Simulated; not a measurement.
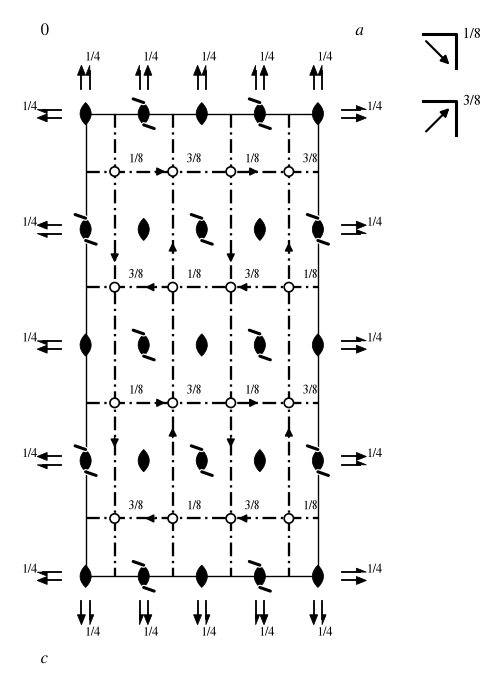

Symmetry elements of a space group, projected down b, computed from the operations of a computed or model structure of composition Cr2SiO4.

Symbols follow the International Tables: origin at the upper left, the third axis towards the viewer; heavy, dashed, dotted, dash-dotted and dash-dot-dot lines are mirror, in-plane glide, out-of-plane glide, diagonal (n; with arrows d) and double (e) glide planes seen edge on; arrows at the rim are 2 (full head) and 2₁ (half head) axes in the plane; the corner sign is a plane parallel to the page; fractions are heights. Handed screw axes carry their printed symbol instead of tails.

Question: Give the Hermann–Mauguin symbol and number.

Answer: Fddd, No. 70, origin choice 1; face-centred orthorhombic, point group mmm, 32 general positions a cell.

Question: List the elements shown.

Answer: 2₁ axes along b at (0, 1/4), (0, 3/4), (1/4, 0), (1/4, 1/2), (1/2, 1/4), (1/2, 3/4), (3/4, 0), (3/4, 1/2); 2 axes along b at (0, 0), (0, 1/2), (1/4, 1/4), (1/4, 3/4), (1/2, 0), (1/2, 1/2), (3/4, 1/4), (3/4, 3/4); inversion centres at (1/8, 1/8; b height 1/8), (1/8, 3/8; b height 3/8), (1/8, 5/8; b height 1/8), (1/8, 7/8; b height 3/8), (3/8, 1/8; b height 3/8), (3/8, 3/8; b height 1/8), (3/8, 5/8; b height 3/8), (3/8, 7/8; b height 1/8), (5/8, 1/8; b height 1/8), (5/8, 3/8; b height 3/8), (5/8, 5/8; b height 1/8), (5/8, 7/8; b height 3/8), (7/8, 1/8; b height 3/8), (7/8, 3/8; b height 1/8), (7/8, 5/8; b height 3/8), (7/8, 7/8; b height 1/8); d glide planes normal to c, at z = 1/8, 3/8, 5/8, 7/8; d glide planes normal to a, at x = 1/8, 3/8, 5/8, 7/8; a d glide plane normal to b at height 1/8; a d glide plane normal to b at height 3/8; 2 axes along a at heights 0, 1/4; 2 axes along c at heights 0, 1/4; 2₁ axes along a at heights 0, 1/4; 2₁ axes along c at heights 0, 1/4. Heights repeat every half period; positions are (c, a) fractions, modulo 1.

The run behind this (14 atoms in its input) took 15 min on 2 threads of Arm Neoverse V2. Launch command: `dft run input.yaml --threads 2 --pin off --max-ram 4096MiB --backend cpu --events-out ev --progress --plain --runs-dir out`. The host was shared with other jobs. The program was a development build.
